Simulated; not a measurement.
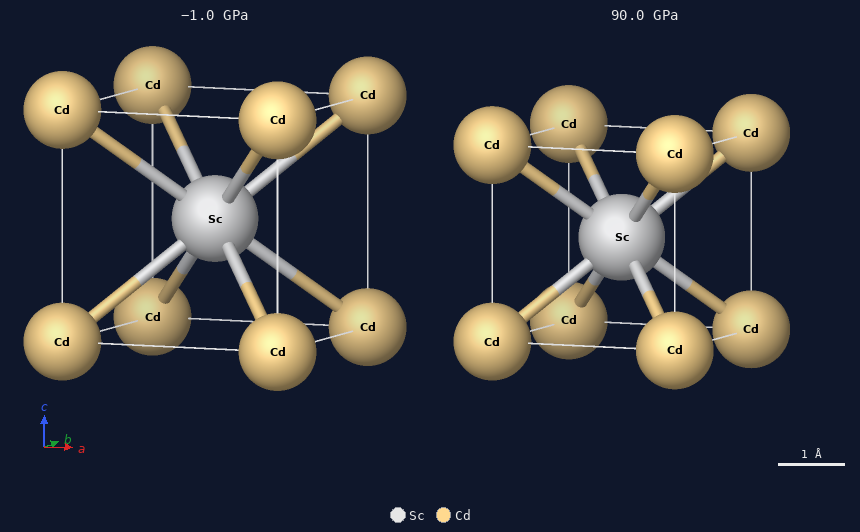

A crystal of ScCd (set up in Pm-3m), relaxed (cell and atoms) at several target pressures. The picture shows the first and the last member. Style: ball-and-stick. Shown: the cell of the calculation, slightly off an axis.

Computed with an electronic-structure code: DFT PBE, scalar-relativistic, plane waves, PAW. Set-up: plane-wave cutoff 420 eV; k-point mesh 12 × 12 × 12 at −1.0 to 25.0, 14 × 14 × 14 at 50.0 and 90.0 GPa; occupations gaussian; smearing width 0.1 eV; no spin polarisation; cell and atoms relaxed; force threshold 0.008 eV/Å.

```csv
pressure (GPa),volume (Å³/atom),a (Å)
−1.0,22.578,3.561
0.0,22.236,3.543
1.0,21.914,3.526
4.0,21.086,3.481
12.0,19.465,3.389
25.0,17.739,3.286
50.0,?,?
90.0,13.769,3.020
```

Q: Fill in the missing row.

A: Murnaghan's form V = V₀(1 + B′P/B₀)^(−1/B′), with V₀ = 22.236 Å³ from the row at zero pressure, fits the other rows with B₀ = 70.8 GPa and B′ = 3.58 (largest miss 0.041 Å³). At 50.0 GPa it gives 22.236 × (1 + 3.58 × 50.0/70.8)^(−1/3.58) = 15.635 Å³ per atom. The calculation gives 15.687 Å³/atom (a = 3.154 Å). The estimate is 0.052 Å³/atom too low. From the first member to the last: Sc–Sc 3.561 → 3.020 Å, Cd–Sc 3.084 → 2.615 Å.

The whole series:

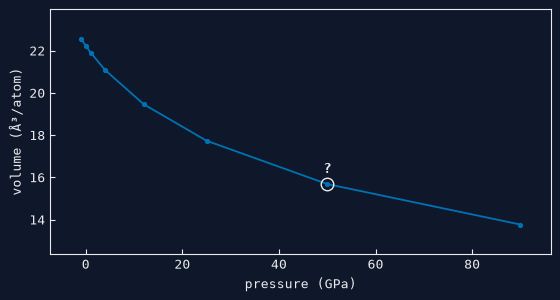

Run times: 8 of the runs behind this (inputs of 2 atoms) took 3.8 to 50 s of wall time each (median 23 s), on 1 to 4 threads of AMD EPYC 7R43 (Zen 3), where recorded. For example: PBE cell relaxation, 3.8 s on 4 threads. Some hosts were shared with other jobs. The program was a development build.
